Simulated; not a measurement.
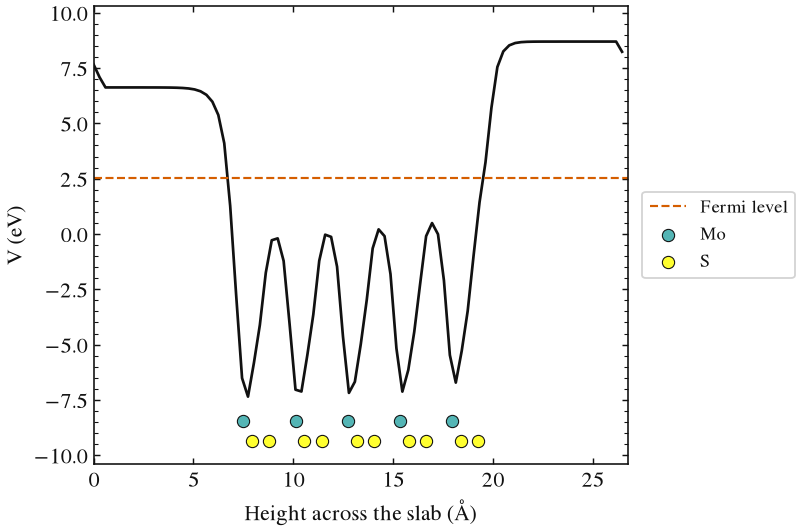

Plane-averaged electrostatic potential energy of an electron across the slab; circles at the bottom mark the heights of the atoms.

System: a (012) slab cut from MoS₂ (R3m), ended by S above and Mo below, 15 atoms in the cell; a = 3.14 Å, b = 6.54 Å, c = 26.76 Å, α = 90.00°, β = 90.00°, γ = 90.00°.

DFT PBEsol, scalar-relativistic, plane waves, PAW, spin-polarised, 8×4×1 k mesh, 420 eV cutoff, Gaussian smearing of 0.05 eV.

**What is the work function?**

The work function is 6.16 eV at the right face and 4.09 eV at the left.

**How thick are slab and vacuum?**

The outermost atoms are 11.8 Å apart, which leaves 15.0 Å of vacuum in a cell 26.8 Å high.

**Do the two faces differ, and what does that say about the slab's dipole?**

The vacuum level is 2.07 eV higher at the right than at the left, so the slab carries a dipole along its normal; the ramp in the vacuum, at or near the edge of the plot, is the dipole correction that keeps each side flat.

The atoms aren't at rest in this cell (largest force 1.6 eV/Å), so the relaxed material can differ.

The PBEsol single point behind this (15 atoms in its input) needed 3.3 min (wall time) on 2 threads of Intel Xeon at 2.7 GHz, with a peak memory of 1.5 GiB. Command: `dft run input.yaml --threads 2 --pin off --max-ram 5120MiB --backend cpu --events-out ev --progress --plain --runs-dir out`. The host was shared, and the program was a development build.
